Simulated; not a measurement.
Geometry relaxation, with input and output: HfN (part 2 of 2)

HfN (2 atoms in the cell); DFT r2SCAN, scalar-relativistic, plane waves, PAW, no spin polarisation; cutoff 500 eV, 14×14×14 k-mesh, Gaussian smearing of 0.1 eV. The structure derives from a Materials Project entry.

Geometry of the input (Å; fractional positions):
```
0.0000  2.4548  2.4548
2.4548  0.0000  2.4548
2.4548  2.4548  0.0000
Hf 0.0000  0.0000  0.0000
N  0.7500  0.7500  0.7500
```

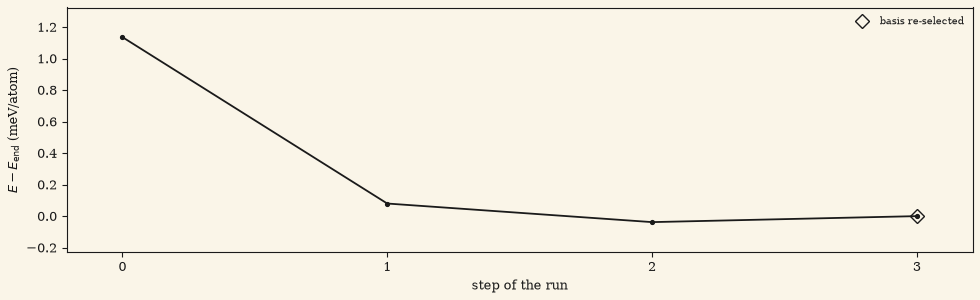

**Figure 1.** Progress of the relaxation, step by step (the first geometry is step 0 here and step 1 in the log). The energy falls by 1.2 meV per atom in 2 geometry steps. All forces vanish by symmetry, so only the cell relaxes. Pressure: −2.21 GPa at the start and −0.01 GPa at the end. The atoms keep their places relative to the cell (all moves are under 0.005 Å). A last SCF at the same geometry on a re-selected plane-wave basis shifts the energy by +0.0 meV per atom.

```
basis re-selected at this cell: Δ(F+E_penalty+E_count) = +7.571e-5 eV, ΔP = +0.000 GPa vs the last step (what re-selecting the basis moved, of the pressure what is left beyond the Pulay correction that the steps carried, after the strain that the cell walked since its last selection, with what the two solves' SCF thresholds leave and, on support functions, any second-order correction that the steps lacked; it is no measure of the basis error at this ecutwfc). This SCF's stress stands 1.35e-2 GPa from its target on what of the cell is left free (relax.cell.stress_tol is 5.00e-2 GPa) and its largest allowed force component is 3.70e-16 eV/Å (relax.f_tol is 5.00e-3 eV/Å): within both
SCF converged after 7 iterations
Free energy (F): -16121.148480 eV
Harris-Foulkes:  -16121.148480 eV  (|F-HF|=7.28e-12)
Internal energy: -16121.145418 eV  (E = F + TS)
E sigma→0 (E₀):  -16121.146949 eV
Entropy (-TS):   -0.003062 eV (-1.531 meV/atom)
Fermi energy:    18.125596 eV
--- Per-component energies (eV) ---
  E_band       = -7.006114
  E_kinetic    = 555.099320
  E_local      = -5621.917885  (includes V_loc(G=0)·N_el)
  E_nonlocal   = -1202.710597
  E_hartree    = 2610.139900
  E_xc         = -343.414719
  E_vxc        = -378.415340  (∫ρ·V_xc dr)
  E_paw        = -7081.172362  (= ΣΔE_a)
  E_vpaw       = 1401.339614  (= ΣTr[D̂ρ^β])
  E_aug_tail   = 0.000015  (compensation charges beyond the density's cutoff)
  E_vtau       = 19.318980  (kinetic-family band-sum trace: ∫τ·v_τ [+ j·A + Jᵃ·Aᵃ] dr)
  E_ewald      = -5037.461046
  E_core_change = 0.291957  (= ΣΔE_core)
  E_smearing   = -0.003062  (= −TS)
  E_closure    = -0.000000  (closes the sum)
  Σ components = -16121.148480   (vs F -16121.148480, Δ=0.00e0)
--- Forces (eV/Å), atoms counted from 1 ---
  atom   1  Hf     0.00000000     0.00000000     0.00000000
  atom   2  N     -0.00000000    -0.00000000    -0.00000000
  max |Σ_I F_I| component: 5.55e-17 eV/Å
--- Stress (GPa, compression-positive) ---
       -0.013540      -0.000000      -0.000000
       -0.000000      -0.013540       0.000000
       -0.000000       0.000000      -0.013540
  P = ⅓ Tr σ = -0.0135 GPa (-0.135 kbar)
--- Band table (eV; the first three rows and the last of 104) ---
  k-point 0: bands = ["-46.2704", "-14.1719", "-14.1719", "-14.1719", "0.6516", "5.3187", "5.3187", "5.3187", "5.3900", "5.3900", "5.3900", "5.4549", "12.2241", "12.2241", "12.2241", "17.4657", "20.5584", "20.5584", "25.0471", "25.0471"]
  k-point 1: bands = ["-46.2692", "-14.1990", "-14.1753", "-14.1753", "0.7130", "5.3189", "5.3200", "5.3200", "5.3877", "5.3877", "5.3900", "5.4573", "12.1063", "12.2642", "12.2642", "17.7543", "20.4650", "20.4650", "24.8962", "25.1785"]
  k-point 2: bands = ["-46.2659", "-14.2742", "-14.1849", "-14.1849", "0.8820", "5.3199", "5.3235", "5.3235", "5.3817", "5.3817", "5.3902", "5.4627", "11.8585", "12.3732", "12.3732", "18.4797", "20.2729", "20.2729", "24.5370", "25.4305"]
  k-point 103: bands = ["-46.2386", "-14.6019", "-14.4380", "-14.3478", "2.1661", "5.3146", "5.3377", "5.3546", "5.3577", "5.3593", "5.3687", "5.4304", "11.9342", "12.8804", "14.1817", "16.6680", "19.7042", "22.0282", "23.3765", "24.9474"]
--- Relaxed structure (3 steps of the walk, 3 accepted, 1 SCFs on fresh bases) ---
  F+E_penalty+E_count = -16121.14848005 eV   max|allowed force component| = 3.701e-16 eV/Å   (the final SCF, on the basis selected at the relaxed cell)
  cell:  # Å, volume = 29.2616 Å³
    - [4.127251346645427e-33, 2.4458088209036033, 2.4458088209036033]
    - [2.4458088209036033, 4.891557151579766e-33, 2.4458088209036033]
    - [2.4458088209036033, 2.4458088209036033, 3.490329842533479e-33]
  atoms:
    - { symbol: Hf, position: [-1.4219963908592416e-34, -3.906403878337456e-34, -6.423500938019333e-34] }
    - { symbol: N, position: [0.7500000000000001, 0.7500000000000001, 0.7500000000000001] }
```

**Trajectory as extended XYZ (Å, eV, eV/Å), 4 frames, from step=1 to step=4**
```
2
Lattice="0.0000 2.4548 2.4548 2.4548 0.0000 2.4548 2.4548 2.4548 0.0000" Properties=species:S:1:pos:R:3:forces:R:3 step=1 energy=-16121.14621 pressure_GPa=-2.21
Hf    0.0000    0.0000    0.0000    0.0000   0.0000   0.0000
N     3.6822    3.6822    3.6822    0.0000   0.0000   0.0000
2
Lattice="0.0000 2.4427 2.4427 2.4427 0.0000 2.4427 2.4427 2.4427 0.0000" Properties=species:S:1:pos:R:3:forces:R:3 step=2 energy=-16121.14832 pressure_GPa=0.77
Hf    0.0000    0.0000    0.0000    0.0000   0.0000   0.0000
N     3.6641    3.6641    3.6641    0.0000   0.0000   0.0000
2
Lattice="0.0000 2.4458 2.4458 2.4458 0.0000 2.4458 2.4458 2.4458 0.0000" Properties=species:S:1:pos:R:3:forces:R:3 step=3 energy=-16121.14856 pressure_GPa=-0.01
Hf    0.0000    0.0000    0.0000    0.0000   0.0000   0.0000
N     3.6687    3.6687    3.6687    0.0000   0.0000   0.0000
2
Lattice="0.0000 2.4458 2.4458 2.4458 0.0000 2.4458 2.4458 2.4458 0.0000" Properties=species:S:1:pos:R:3:forces:R:3 step=4 energy=-16121.14848 pressure_GPa=-0.01
Hf    0.0000    0.0000    0.0000    0.0000   0.0000   0.0000
N     3.6687    3.6687    3.6687    0.0000   0.0000   0.0000
```

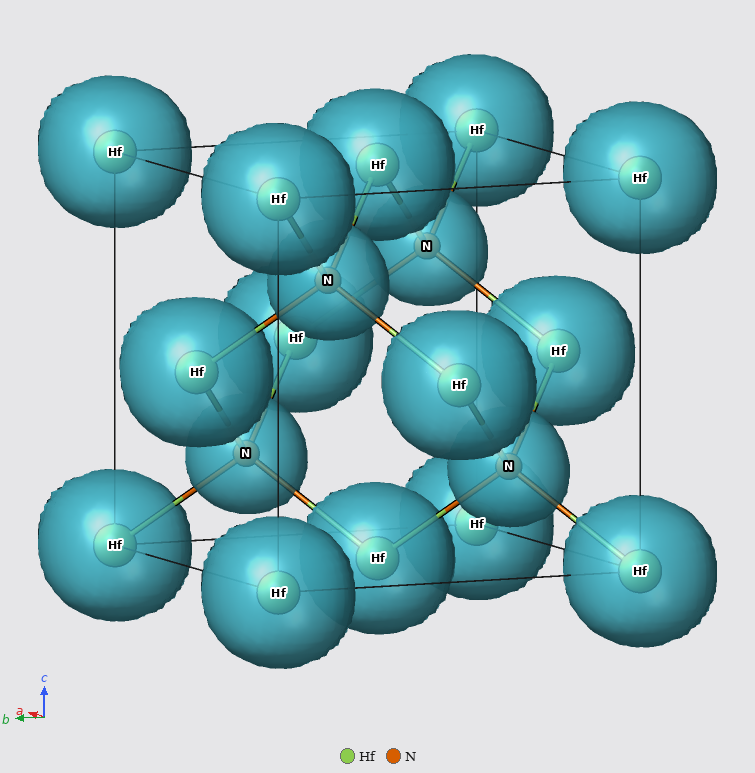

**Figure 2.** Isosurface of the valence electron density at 1 e/Å³ (cyan), seen at an oblique angle. Sticks mark near contacts. The outline is the cell set on symmetry axes. At this value the density breaks into separate islands; it holds about 80 % of the electrons treated as valence (semicore included). It is pinched off along the Hf–N (2.12 Å) contacts. On the grid the lowest density along these lines, outside the cores, is 0.71 e/Å³ (Hf–N, 2.12 Å). The plotted fields are those of the smooth pseudo-waves, so they aren't physical inside the PAW spheres.

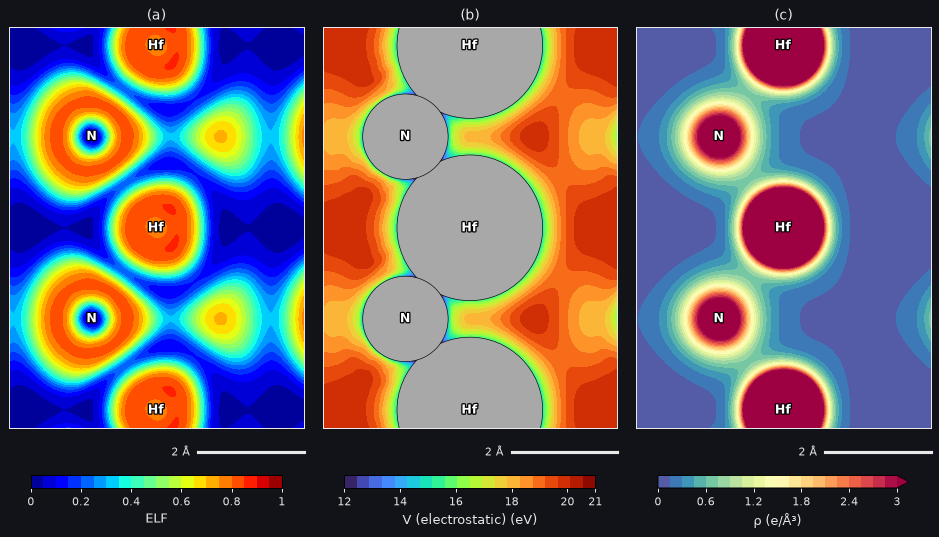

**Figure 3.** (a) electron localisation function; (b) electrostatic potential energy of an electron; (c) valence charge density (pseudo) on the (110) plane of the conventional cell. Grey discs, where drawn, cover atomic cores. Atoms in the plane: Hf and N. Hf–N (2.12 Å): the density is about 0.75 e/Å³ at the midpoint; the ELF peaks at about 0.80 in the valence shell of N, 0.6 Å from its nucleus, and drops to about 0.20 between the two atoms; no shared pair; the contact is polar. Away from the nuclei the density in this plane falls to 0.04 e/Å³ at its lowest.  The strong features right at Hf lie inside the PAW spheres (semicore, d or f shells) and say nothing about bonding. Outside the cores the potential energy rises away from the atoms and is highest about 2.1 Å from the nearest atoms; outside the discs it spans about 8 eV, and its zero is arbitrary.

**Results in brief**

| quantity | value |
| --- | --- |
| outcome | converged |
| space group (tolerance 0.01 Å) | F-43m (216) |
| electrons treated | 31 |
| free energy | −16121.1485 eV |
| Fermi energy | 18.126 eV |
| gap on the k-point mesh | none (metallic) |
| pressure | −0.01 GPa |
| final volume | 29.26 Å³ |
| largest force (length of the vector) at the end | under 0.001 eV/Å |
| final cell | a = 3.459 Å, b = 3.459 Å, c = 3.459 Å, α = 60.00°, β = 60.00°, γ = 60.00° |
| wall time | 48 s (CPU time 95 s) |
| peak memory | 0.53 GiB |

**Remarks**

Spin–orbit coupling is left out, which matters for Hf. The cell holds an odd number of electrons but the run has no spin polarisation.
